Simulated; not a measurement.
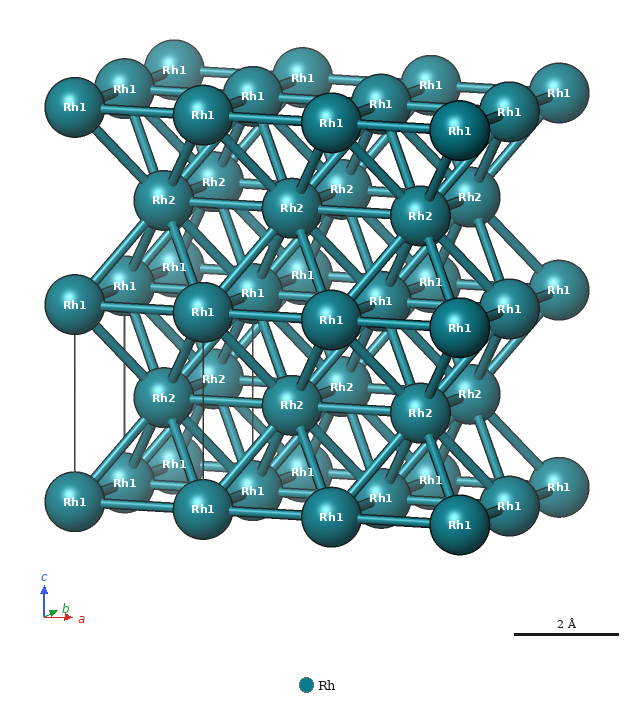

**Figure 1.** The starting structure (ball-and-stick view of the reduced cell, repeated 3 × 2 × 2, seen slightly off an axis; atoms are numbered from 1 in the order of the input).

Rh: geometry relaxation

Rh (2 atoms in the cell), computed with DFT, r2SCAN, plane waves, PAW, no spin polarisation.

The structure derives from a Materials Project entry. Figures and captions count atoms from 1; the log counts them from 0 in places.

What the program printed:
```
Engine: dft, x86_64-unknown-linux-gnu
Pseudopotentials: kind: paw
Pseudopotential: Rh, paw, valence charge 17, recommended cutoff 500 eV (meta_gga), Rh.paw
Functional definition: r2SCAN
  parameter k0 = 0.174
  parameter k1 = 0.065
  parameter a1 = 4.9479
  exchange = r2scan_x(k0 = k0, k1 = k1, a1 = a1)
  correlation = r2scan_c
Crystal: 2 atoms, lattice volume = 27.719 Å³
Basis set: ecut = 500 eV, 691 PW (Γ), exchange–correlation on 120×120×80 points (64 copies of the dense FFT grid, shifted against one another)
Bands: 21, of which v1, the nominal top of the filled ones, is band 17 counted from 1 (16 counted from 0)
Symmetry: 16 space group operations
Space group: I4/mmm (ITA 139), of the structure as read, at distance tolerance 3.0e-5 Å
k-points: 432 of 2662
Non-local potential: Rh, projectors of the file, l = 0: 3, l = 1: 2, l = 2: 2, l = 3: 1
PAW form: soft (Blöchl's): semilocal exchange-correlation on the pseudo side does not see the compensation charge
PAW frozen core: Rh, regenerated for the run's functional (the file was generated under x = pbe(κ = 0.804, μ = 0.2195149727645171), c = pbe(β = 0.06672455060314922))
PAW one-centre angular grid: Rh, 590 points (default); XC on 160 Gauss nodes
Initial density: superposition of atomic densities (neutral atoms: chi_scale 0, normalization atom), corrected by the library's trained network
Initial wavefunctions: pseudopotential atomic-orbital guess
Functional: x = r2scan, c = r2scan; τ floored in thin density (d = 2e-4 eV/Å³)
SCF iter   1: F=—  HF=-12830.515033 eV  |F-HF|=—  |Δ(HF+E_count)|=         —  Δρ=1.05e-2  dr2=8.10e-3  dr2_τ=1.91e-2  ethr=1.77e-3  ⟨swp⟩=5.0  Hψ=37002  notcnv=0
preconditioner: auto → none  [metal: Δε(μ)=0.002 eV  Ē_g=7.833 eV  σ=0.100 eV  W_gap=0.01  n_scr=6 (ndim 8)  ℏωp=29.9 eV  f_vac=0.000  D(μ)=2.87/eV (n_scr^D=36)  sad-step TF]
SCF iter   2: F=—  HF=-12830.537443 eV  |F-HF|=—  |Δ(HF+E_count)|=   2.24e-2  Δρ=6.64e-3  dr2=4.16e-3  dr2_τ=4.88e-4  ethr=2.38e-5  ⟨swp⟩=2.0  Hψ=16783  notcnv=0  defer=20
SCF iter   3: F=—  HF=-12830.538629 eV  |F-HF|=—  |Δ(HF+E_count)|=   1.19e-3  Δρ=2.21e-3  dr2=1.21e-3  dr2_τ=1.49e-4  ethr=1.22e-5  ⟨swp⟩=2.1  Hψ=13196  notcnv=0  defer=20
SCF iter   4: F=—  HF=-12830.538312 eV  |F-HF|=—  |Δ(HF+E_count)|=   3.17e-4  Δρ=4.31e-4  dr2=1.22e-5  dr2_τ=1.73e-5  ethr=3.55e-6  ⟨swp⟩=2.8  Hψ=16310  notcnv=0  defer=20
SCF iter   5: F=—  HF=-12830.538318 eV  |F-HF|=—  |Δ(HF+E_count)|=   6.49e-6  Δρ=1.29e-4  dr2=9.58e-7  dr2_τ=5.69e-7  ethr=3.59e-8  ⟨swp⟩=2.8  Hψ=17978  notcnv=0  defer=20
SCF iter   6: F=-12830.538320 eV  HF=-12830.538320 eV  |F-HF|=6.74e-9  |Δ(HF+E_count)|=   1.64e-6  Δρ=8.42e-6  dr2=1.05e-8  dr2_τ=5.50e-9  ethr=2.94e-10  ⟨swp⟩=6.6  Hψ=41780  notcnv=0
SCF 1 converged in 6 iterations: F = -12830.538320 eV  dr2 = 1.05e-8
  greatest PAW one-centre occupation: 1.000 electrons in one spin orbital (limit 2), on the Rh atom at site 1 (counted from 0), in its partial waves of l = 0
relax step   1: F+E_penalty+E_count = -12830.53832011 eV  Δ(F+E_penalty+E_count) = +0.000e0 eV  max|allowed force component| = 2.840e-29 eV/Å  Δτ_max = 0.0000 Å  P = -2.683 GPa  Ω = 27.719 Å³  fix = [a, b, gamma]  reactions: a -4.850, b -4.850 GPa  (6 SCF iters, dr2 threshold 1.00e-7 eV, accepted)
Crystal: 2 atoms, lattice volume = 27.896 Å³
Initial density: handed on by an earlier stage of this run
Initial wavefunctions: those handed on with the density
iter 1 solved again at ethr=1.12e-6 eV; its pass at ethr=3.10e-3 eV (dr2=3.81e-4 eV) is discarded
SCF iter   1: F=—  HF=-12830.534504 eV  |F-HF|=—  |Δ(HF+E_count)|=         —  Δρ=1.29e-3  dr2=3.79e-4  dr2_τ=4.33e-3  ethr=1.12e-6  ⟨swp⟩=2.0  Hψ=50167  notcnv=0
preconditioner: auto → none  [metal: Δε(μ)=0.007 eV  Ē_g=7.766 eV  σ=0.100 eV  W_gap=0.04  n_scr=6 (ndim 8)  ℏωp=29.8 eV  f_vac=0.000  D(μ)=2.89/eV (n_scr^D=36)]
SCF iter   2: F=—  HF=-12830.538650 eV  |F-HF|=—  |Δ(HF+E_count)|=   4.15e-3  Δρ=1.03e-3  dr2=2.33e-4  dr2_τ=3.18e-5  ethr=1.12e-6  ⟨swp⟩=2.0  Hψ=16471  notcnv=0
SCF iter   3: F=—  HF=-12830.538586 eV  |F-HF|=—  |Δ(HF+E_count)|=   6.36e-5  Δρ=3.99e-4  dr2=2.34e-5  dr2_τ=2.64e-6  ethr=6.86e-7  ⟨swp⟩=2.2  Hψ=13098  notcnv=0
SCF iter   4: F=—  HF=-12830.538588 eV  |F-HF|=—  |Δ(HF+E_count)|=   1.51e-6  Δρ=1.45e-4  dr2=4.33e-6  dr2_τ=3.09e-7  ethr=6.88e-8  ⟨swp⟩=2.0  Hψ=15165  notcnv=0
SCF iter   5: F=—  HF=-12830.538587 eV  |F-HF|=—  |Δ(HF+E_count)|=   6.58e-7  Δρ=6.63e-5  dr2=1.13e-6  dr2_τ=3.61e-8  ethr=1.27e-8  ⟨swp⟩=1.4  Hψ=10617  notcnv=0
SCF iter   6: F=—  HF=-12830.538587 eV  |F-HF|=—  |Δ(HF+E_count)|=   1.76e-7  Δρ=3.49e-5  dr2=3.16e-7  dr2_τ=1.06e-8  ethr=3.33e-9  ⟨swp⟩=1.8  Hψ=11999  notcnv=0
SCF iter   7: F=-12830.538587 eV  HF=-12830.538587 eV  |F-HF|=2.52e-8  |Δ(HF+E_count)|=   5.56e-8  Δρ=1.33e-5  dr2=4.52e-8  dr2_τ=1.58e-9  ethr=5.88e-10  ⟨swp⟩=4.0  Hψ=29220  notcnv=0
SCF 2 converged in 7 iterations: F = -12830.538587 eV  dr2 = 4.52e-8
relax step   2: F+E_penalty+E_count = -12830.53858662 eV  Δ(F+E_penalty+E_count) = -2.665e-4 eV  max|allowed force component| = 3.057e-29 eV/Å  Δτ_max = 0.0000 Å  P = -4.397 GPa  Ω = 27.896 Å³  energy of the carried Pulay correction = -3.910e-5 eV  fix = [a, b, gamma]  reactions: a -6.057, b -6.057 GPa  (7 SCF iters, dr2 threshold 2.00e-7 eV, accepted)
Crystal: 2 atoms, lattice volume = 27.826 Å³
iter 1 solved again at ethr=1.72e-7 eV; its pass at ethr=3.10e-3 eV (dr2=5.85e-5 eV) is discarded
SCF iter   1: F=—  HF=-12830.538205 eV  |F-HF|=—  |Δ(HF+E_count)|=         —  Δρ=4.85e-4  dr2=5.24e-5  dr2_τ=6.71e-4  ethr=1.72e-7  ⟨swp⟩=3.1  Hψ=47410  notcnv=0
preconditioner: auto → none  [metal: Δε(μ)=0.002 eV  Ē_g=7.799 eV  σ=0.100 eV  W_gap=0.01  n_scr=6 (ndim 8)  ℏωp=29.9 eV  f_vac=0.000  D(μ)=2.86/eV (n_scr^D=36)]
SCF iter   2: F=—  HF=-12830.538847 eV  |F-HF|=—  |Δ(HF+E_count)|=   6.42e-4  Δρ=3.85e-4  dr2=3.21e-5  dr2_τ=4.35e-6  ethr=1.54e-7  ⟨swp⟩=2.0  Hψ=16472  notcnv=0
SCF iter   3: F=—  HF=-12830.538839 eV  |F-HF|=—  |Δ(HF+E_count)|=   8.39e-6  Δρ=1.52e-4  dr2=3.26e-6  dr2_τ=3.79e-7  ethr=9.44e-8  ⟨swp⟩=2.2  Hψ=13157  notcnv=0
SCF iter   4: F=—  HF=-12830.538839 eV  |F-HF|=—  |Δ(HF+E_count)|=   3.42e-7  Δρ=5.63e-5  dr2=6.91e-7  dr2_τ=4.75e-8  ethr=9.60e-9  ⟨swp⟩=2.0  Hψ=15148  notcnv=0
SCF iter   5: F=-12830.538839 eV  HF=-12830.538839 eV  |F-HF|=1.02e-7  |Δ(HF+E_count)|=   1.14e-7  Δρ=2.56e-5  dr2=1.67e-7  dr2_τ=5.41e-9  ethr=5.88e-10  ⟨swp⟩=4.6  Hψ=35622  notcnv=0
SCF 3 converged in 5 iterations: F = -12830.538839 eV  dr2 = 1.67e-7
relax step   3: F+E_penalty+E_count = -12830.53883920 eV  Δ(F+E_penalty+E_count) = -2.526e-4 eV  max|allowed force component| = 7.889e-30 eV/Å  Δτ_max = 0.0000 Å  P = -3.731 GPa  Ω = 27.826 Å³  energy of the carried Pulay correction = -2.370e-5 eV  fix = [a, b, gamma]  reactions: a -5.589, b -5.589 GPa  (5 SCF iters, dr2 threshold 2.00e-7 eV, accepted)
Initial wavefunctions: pseudopotential atomic-orbital guess (no wavefunctions were taken with the density)
iter 1 solved again at ethr=2.10e-8 eV; its pass at ethr=3.10e-3 eV (dr2=7.14e-6 eV) is discarded
SCF iter   1: F=—  HF=-12830.538866 eV  |F-HF|=—  |Δ(HF+E_count)|=         —  Δρ=2.77e-5  dr2=1.79e-7  dr2_τ=4.33e-8  ethr=2.10e-8  ⟨swp⟩=3.7  Hψ=65209  notcnv=0
preconditioner: auto → none  [metal: Δε(μ)=0.002 eV  Ē_g=7.792 eV  σ=0.100 eV  W_gap=0.01  n_scr=6 (ndim 8)  ℏωp=29.9 eV  f_vac=0.000  D(μ)=2.87/eV (n_scr^D=36)]
SCF iter   2: F=—  HF=-12830.538865 eV  |F-HF|=—  |Δ(HF+E_count)|=   2.95e-7  Δρ=1.01e-5  dr2=1.38e-8  dr2_τ=7.64e-9  ethr=5.27e-10  ⟨swp⟩=2.0  Hψ=14876  notcnv=0
SCF iter   3: F=—  HF=-12830.538865 eV  |F-HF|=—  |Δ(HF+E_count)|=  2.13e-10  Δρ=4.54e-6  dr2=1.59e-9  dr2_τ=7.30e-10  ethr=4.05e-11  ⟨swp⟩=2.2  Hψ=13726  notcnv=0
SCF iter   4: F=-12830.538865 eV  HF=-12830.538865 eV  |F-HF|=1.64e-11  |Δ(HF+E_count)|=   1.71e-9  Δρ=6.86e-7  dr2=5.91e-11  dr2_τ=1.21e-11  ethr=1.00e-12  ⟨swp⟩=2.9  Hψ=39546  notcnv=0
SCF 4 converged in 4 iterations: F = -12830.538865 eV  dr2 = 5.91e-11
relax step   4: F+E_penalty+E_count = -12830.53886522 eV  Δ(F+E_penalty+E_count) = -2.602e-5 eV  max|allowed force component| = 1.578e-29 eV/Å  Δτ_max = 0.0000 Å  P = -3.729 GPa  Ω = 27.826 Å³  fix = [a, b, gamma]  reactions: a -5.588, b -5.588 GPa  stress off target by 1.11e-2 GPa on what of the cell is left free  SCF on the basis re-selected at this cell (its energy is not comparable with the rows above)  (4 SCF iters)
```

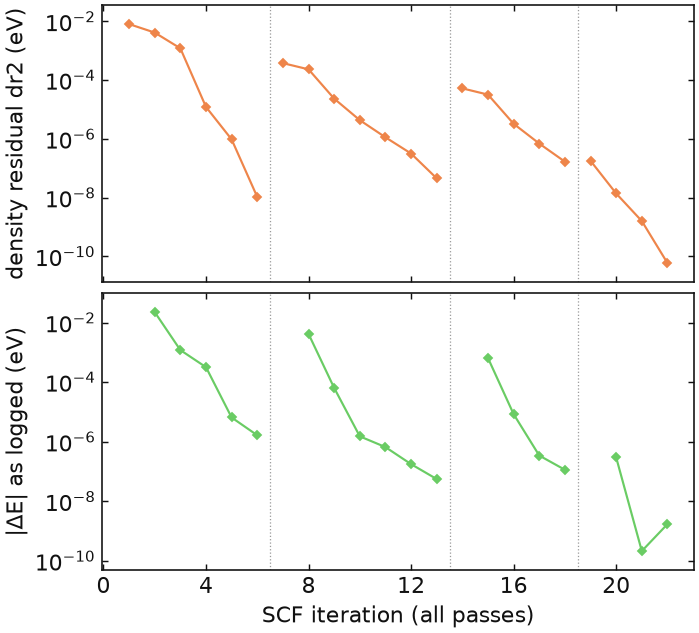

**Figure 2.** Convergence of the self-consistent field: density residual dr2 and size of the energy change against the SCF iteration. The dotted lines part the SCF passes of the relaxation: geometry steps, rejected trials and re-solves on a re-selected basis. The passes take 6, 7, 5 and 4 iterations.

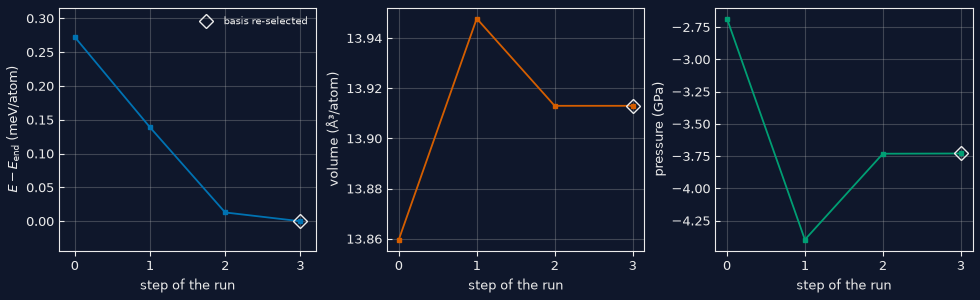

**Figure 3.** Progress of the relaxation, step by step (the first geometry is step 0 here and step 1 in the log). The atoms keep their places relative to the cell (all moves are under 0.005 Å). Cell: a = b 2.684 → 2.689 Å (+0.2 %), c stays at 3.849 Å, γ 91.6° → 91.4°. Volume +0.4 %. Among the contacts that change: Rh1–Rh1 2.684 → 2.689 Å. The space group stays I4/mmm (No. 139). Over 2 geometry steps the energy falls by 0.3 meV per atom. All forces vanish by symmetry, so only the cell relaxes. Pressure: −2.68 GPa at the start and −3.73 GPa at the end. A last SCF at the same geometry on a re-selected plane-wave basis shifts the energy by next to nothing (0.0 meV per atom). (Atoms are counted from 1 in the order of the input.)

```
basis re-selected at this cell: Δ(F+E_penalty+E_count) = -2.602e-5 eV, ΔP = +0.002 GPa vs the last step (what re-selecting the basis moved, of the pressure what is left beyond the Pulay correction that the steps carried, after the strain that the cell walked since its last selection, with what the two solves' SCF thresholds leave and, on support functions, any second-order correction that the steps lacked; it is no measure of the basis error at this ecutwfc). This SCF's stress stands 1.11e-2 GPa from its target on what of the cell is left free (relax.cell.stress_tol is 1.00e-1 GPa) and its largest allowed force component is 1.58e-29 eV/Å (relax.f_tol is 1.00e-2 eV/Å): within both
SCF converged after 4 iterations
Free energy (F): -12830.538865 eV
Harris-Foulkes:  -12830.538865 eV  (|F-HF|=1.64e-11)
Internal energy: -12830.524537 eV  (E = F + TS)
E sigma→0 (E₀):  -12830.531701 eV
Entropy (-TS):   -0.014328 eV (-7.164 meV/atom)
Fermi energy:    21.868655 eV
--- Per-component energies (eV) ---
  E_band       = -214.842267
  E_kinetic    = 1145.505905
  E_local      = -3157.477181  (includes V_loc(G=0)·N_el)
  E_nonlocal   = 710.742004
  E_hartree    = 1110.545236
  E_xc         = -433.292290
  E_vxc        = -627.763155  (∫ρ·V_xc dr)
  E_paw        = -7208.395790  (= ΣΔE_a)
  E_vpaw       = -549.416573  (= ΣTr[D̂ρ^β])
  E_aug_tail   = 0.001317  (compensation charges beyond the density's cutoff)
  E_vtau       = 42.475355  (kinetic-family band-sum trace: ∫τ·v_τ [+ j·A + Jᵃ·Aᵃ] dr)
  E_ewald      = -4997.413820
  E_core_change = -0.739919  (= ΣΔE_core)
  E_smearing   = -0.014328  (= −TS)
  E_closure    = -0.000000  (closes the sum)
  Σ components = -12830.538865   (vs F -12830.538865, Δ=0.00e0)
--- Forces (eV/Å), atoms counted from 1 ---
  atom   1  Rh     0.00000000    -0.00000000     0.00000000
  atom   2  Rh    -0.00000000    -0.00000000     0.00000000
  max |Σ_I F_I| component: 2.84e-29 eV/Å
--- Stress (GPa, compression-positive) ---
       -5.587850       0.000000       0.000000
        0.000000      -5.587849       0.000000
        0.000000       0.000000      -0.011130
  P = ⅓ Tr σ = -3.7289 GPa (-37.289 kbar)
--- Band table (eV; the first three rows and the last of 432) ---
  k-point 0: bands = ["-59.2356", "-59.0841", "-26.5926", "-26.1637", "-26.1359", "-25.8933", "-25.8933", "-25.8810", "13.8082", "15.4520", "15.8277", "18.6733", "18.6733", "18.9369", "20.6496", "20.9629", "22.3633", "22.7690", "22.9949", "25.1663", "34.3623"]
  k-point 1: bands = ["-59.2323", "-59.0840", "-26.5836", "-26.1645", "-26.1454", "-25.8994", "-25.8994", "-25.8965", "13.9271", "15.5361", "15.9019", "18.7316", "18.7316", "18.8547", "20.6805", "20.8844", "22.2573", "22.3909", "22.7693", "25.8375", "34.2968"]
  k-point 2: bands = ["-59.2227", "-59.0840", "-26.5572", "-26.1730", "-26.1666", "-25.9412", "-25.9170", "-25.9170", "14.2740", "15.7768", "16.1236", "18.6215", "18.9055", "18.9055", "20.6636", "20.7715", "21.3406", "21.9550", "22.7703", "27.0861", "34.1081"]
  k-point 431: bands = ["-59.1313", "-59.1182", "-26.4104", "-26.3807", "-26.2021", "-26.1530", "-26.0147", "-25.9898", "17.2711", "17.4798", "17.9038", "17.9373", "18.2049", "18.5443", "19.8031", "20.0025", "20.4183", "20.7956", "24.0515", "24.9422", "36.0593"]
--- Relaxed structure (3 steps of the walk, 3 accepted, 1 SCFs on fresh bases) ---
  F+E_penalty+E_count = -12830.53886522 eV   max|allowed force component| = 1.578e-29 eV/Å   (the final SCF, on the basis selected at the relaxed cell)
  cell:  # Å, volume = 27.8260 Å³
    - [3.8492788677, 1.142180917747063e-26, -5.1439253654148304e-11]
    - [1.1449284232481799e-26, 3.8492788677, 2.056000762475462e-18]
    - [-1.9246394338249038, 9.992365941337137e-19, 1.877987661851374]
  atoms:
    - { symbol: Rh, position: [0.0, 0.0, 0.0] }
    - { symbol: Rh, position: [0.5, 0.49999999999999994, 0.0] }
```

Trajectory as extended XYZ (Å, eV, eV/Å), 4 frames, from step=1 to step=4:
```
2
Lattice="3.8493 0.0000 0.0000 0.0000 3.8493 0.0000 -1.9246 0.0000 1.8708" Properties=species:S:1:pos:R:3:forces:R:3 step=1 energy=-12830.53832 pressure_GPa=-2.68
Rh    0.0000    0.0000    0.0000    0.0000   0.0000   0.0000
Rh    1.9246    1.9246    0.0000    0.0000   0.0000   0.0000
2
Lattice="3.8493 0.0000 0.0000 0.0000 3.8493 0.0000 -1.9246 0.0000 1.8827" Properties=species:S:1:pos:R:3:forces:R:3 step=2 energy=-12830.53859 pressure_GPa=-4.40
Rh    0.0000    0.0000    0.0000    0.0000   0.0000   0.0000
Rh    1.9246    1.9246    0.0000    0.0000   0.0000   0.0000
2
Lattice="3.8493 0.0000 0.0000 0.0000 3.8493 0.0000 -1.9246 0.0000 1.8780" Properties=species:S:1:pos:R:3:forces:R:3 step=3 energy=-12830.53884 pressure_GPa=-3.73
Rh    0.0000    0.0000    0.0000    0.0000   0.0000   0.0000
Rh    1.9246    1.9246    0.0000    0.0000   0.0000   0.0000
2
Lattice="3.8493 0.0000 0.0000 0.0000 3.8493 0.0000 -1.9246 0.0000 1.8780" Properties=species:S:1:pos:R:3:forces:R:3 step=4 energy=-12830.53887 pressure_GPa=-3.73
Rh    0.0000    0.0000    0.0000    0.0000   0.0000   0.0000
Rh    1.9246    1.9246    0.0000    0.0000   0.0000   0.0000
```

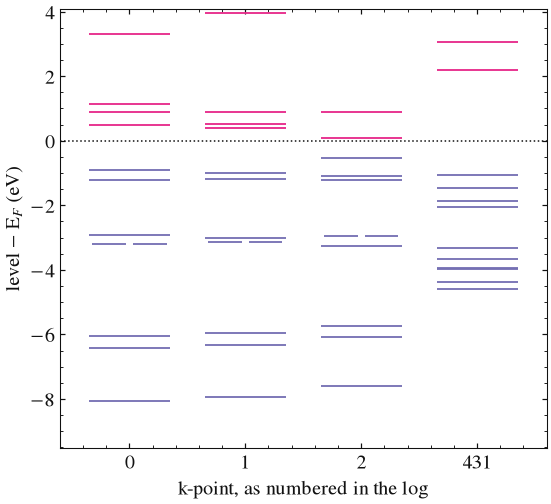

**Figure 4.** Kohn–Sham levels near the Fermi level (dotted) at the few k-points that the log prints; levels within 0.02 eV of each other stand side by side. The system is metallic on the full mesh.

This output came from the following input.

Input:
```yaml
crystal:
  lattice:
    - [3.8492788677, 0.0, 0.0]
    - [0.0, 3.8492788677, 0.0]
    - [-1.9246394338, 0.0, 1.8707874033]
  atoms:
    - { symbol: Rh, position: [0.0, 0.0, 0.0] }
    - { symbol: Rh, position: [0.5, 0.5, 0.0] }
basis:
  ecutwfc: 500
kpoints:
  mp_grid: { grid: [11, 11, 22] }
hamiltonian:
  xc: r2scan
scf:
  occupations: { method: gaussian, width: 0.1 }
output:
  forces: true
  eigenvalues: true
  stress: true
relax:
  adjacent_minimum: "off"
  f_tol: 0.01
  max_steps: 50
  cell: { fix: [a, b, gamma], stress_tol: 0.1 }
```

Launched with:
```bash
dft run input.yaml --threads 8 --pin off --max-ram 20480MiB --backend cpu --events-out ev --progress --plain --runs-dir out
```

Key numbers:

| quantity | value |
| --- | --- |
| outcome | converged |
| space group (tolerance 0.01 Å) | I4/mmm (139) |
| electrons treated | 34 |
| free energy | −12830.5389 eV |
| Fermi energy | 21.869 eV |
| gap on the k-point mesh | none (metallic) |
| pressure | −3.73 GPa |
| final volume | 27.83 Å³ |
| largest force (length of the vector) at the end | under 0.001 eV/Å |
| final cell | a = 3.849 Å, b = 3.849 Å, c = 2.689 Å, α = 90.00°, β = 135.70°, γ = 90.00° |
| hardware | 8 threads of Intel Xeon @ 2.70GHz, 189 GiB of memory available, shared host |
| wall time | 16 s (CPU time 1.8 min) |
| peak memory | 0.72 GiB |

Notes:

Settings noted for this run: kpoints.mp_grid.grid set to [11, 11, 22] (from [9, 9, 18]).
